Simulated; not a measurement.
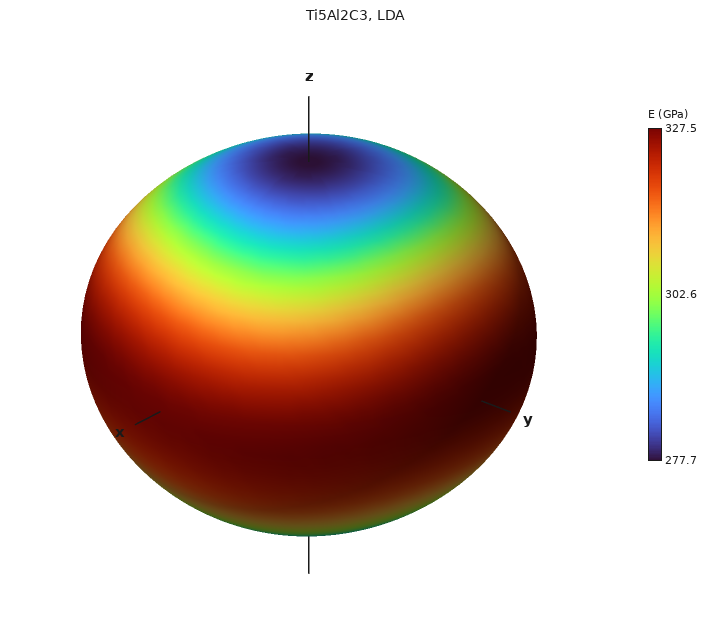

Computed with an electronic-structure code: elastic stress-strain coefficients at zero temperature from small strains of the given cell, Voigt order xx yy zz yz xz xy, Cartesian axes of the cell vectors; plane waves with PAW datasets, Γ-centred k mesh. Level: LDA, no spin polarisation.

- wave cutoff: 420 eV
- k mesh: 12×12×12
- occupations: Fermi–Dirac
- smearing width: 0.15 eV
- ions: relaxed
- strain amplitude: 0.005

Structure:
```xyz
10
Lattice="1.5110 0.8724 15.9340 -1.5110 0.8724 15.9340 0.0000 -1.7447 15.9340" Properties=species:S:1:pos:R:3 pbc="T T T"
Ti    0.0000    0.0000   23.9010
Ti    0.0000    0.0000   37.5007
Ti    0.0000    0.0000   32.9983
Ti    0.0000    0.0000   14.8037
Ti    0.0000    0.0000   10.3013
Al    0.0000    0.0000   28.4926
Al    0.0000    0.0000   19.3094
C     0.0000    0.0000   41.1063
C     0.0000    0.0000    6.6957
C     0.0000    0.0000    0.0000
```

Figure. Young's modulus as a surface whose radius and colour give its value in each direction for Ti₅Al₂C₃, space group R-3m (No. 166).

Over all directions E runs from 278 to 328 GPa, a ratio of 1.18. E is 327 GPa along x, 327 GPa along y and 278 GPa along z, and 307 GPa along the body diagonal x + y + z. The Hill averages are K = 165 GPa and G = 130 GPa, Poisson's ratio 0.19; K/G = 1.27, below Pugh's empirical 1.75, a sign of brittle behaviour.

Caveats: metal sensitive to the k mesh.

Input of the run:
```
crystal:
  lattice:
    - [1.5109939243, 0.8723727489, 15.9340018474]
    - [-1.5109939243, 0.8723727489, 15.9340018474]
    - [0.0, -1.7447454979, 15.9340018474]
  atoms:
    - { symbol: Ti, position: [0.5, 0.5, 0.5] }
    - { symbol: Ti, position: [0.7844998586, 0.7844998586, 0.7844998586] }
    - { symbol: Ti, position: [0.690312533, 0.690312533, 0.690312533] }
    - { symbol: Ti, position: [0.309687467, 0.309687467, 0.309687467] }
    - { symbol: Ti, position: [0.2155001414, 0.2155001414, 0.2155001414] }
    - { symbol: Al, position: [0.596054237, 0.596054237, 0.596054237] }
    - { symbol: Al, position: [0.403945763, 0.403945763, 0.403945763] }
    - { symbol: C, position: [0.8599287842, 0.8599287842, 0.8599287842] }
    - { symbol: C, position: [0.1400712158, 0.1400712158, 0.1400712158] }
    - { symbol: C, position: [0.0, 0.0, 0.0] }
basis:
  ecutwfc: 420
kpoints:
  mp_grid: { grid: [12, 12, 12] }
hamiltonian:
  xc: lda
scf:
  occupations: { method: fermi_dirac, width: 0.15 }
output:
  forces: true
  stress: true
  eigenvalues: true
elastic:
  mode: relaxed_ion
  amplitude: 0.005
  stencil: two_point
```

Command:
```bash
dft run input.yaml --threads 4 --pin off --max-ram 12288MiB --backend cpu --events-out ev --progress --plain --runs-dir out
```

The LDA elastic-constant run behind this (10 atoms in its input) took 33 min of wall time on 4 threads of Intel Xeon at 2.7 GHz, with a peak memory of 3.1 GiB. The host was shared with other jobs. The program was a development build.
